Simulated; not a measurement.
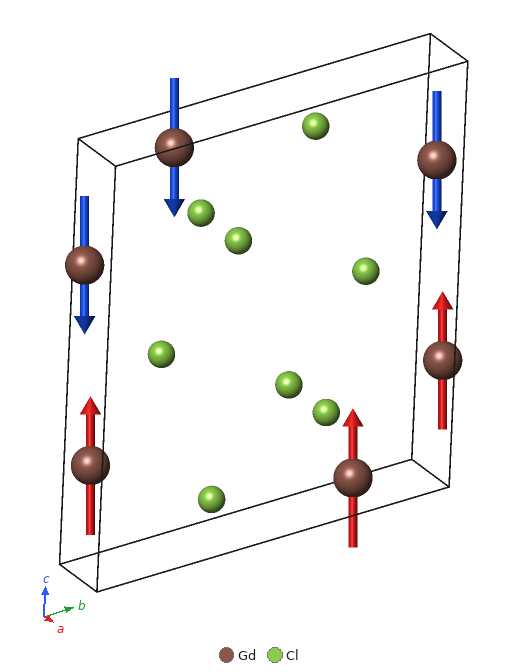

Drawn in the spheres-only manner and seen slightly off an axis. Lines trace the edges of the cell (the run's own, in a reduced setting). Arrows are the site magnetic moments above 0.25 μB (those induced on non-metal atoms are left out); longer means larger, and red and blue are up and down (without spin-orbit coupling the axis itself is arbitrary).

This is the lowest state found for Gd2Cl3. Method used: DFT, PAW plane waves, PBE. It ran with plane waves up to 420 eV, k-points about 0.35 Å⁻¹ apart, Fermi-Dirac smearing of 0.057 eV, collinear spins.

### What is the magnetic arrangement?

Antiferromagnetic (within this cell). Site moments: 2 Gd +6.9 μB and 2 Gd −6.9 μB. The net spin moment of the whole cell is 0.0 μB.

Shown is a structure as deposited in the Crystallography Open Database, scaled to 96.4 % of the listed volume, as it stood before any relaxation. The program was used for an electronic-structure calculation on it.

Time and hardware: the run behind this (10 atoms in its input) took 2 min (wall time) on 2 threads (processor not recorded). The program was a development build.
